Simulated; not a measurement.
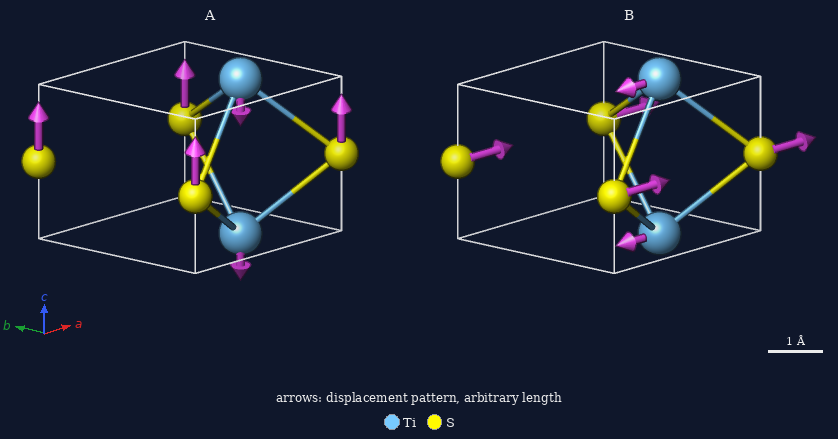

Modes of a crystal of TiS, space group P-6m2 (No. 187), at the zone centre (one member of each degenerate set). The pink arrows are the displacements of the atoms (eigenvector over the root of the mass), of arbitrary overall length and sign. A ball-and-stick model of the cell of the calculation, seen from a free direction.

The calculation used DFT PBE, scalar-relativistic, plane waves, PAW.

The frequencies depend somewhat on the k-mesh and the smearing.

Which are infrared-active and which Raman-active?

Answer. A is A₂″, infrared-active by symmetry (323 cm⁻¹). B is E′, infrared- and Raman-active by symmetry (368 cm⁻¹). In a metal the free carriers screen the infrared response.

Time and hardware: the PBE phonon run behind this needed 2.9 min of wall time on one thread of Intel Xeon at 2.7 GHz, with a peak memory of 1.5 GiB. The host was shared, and the program was a development build.
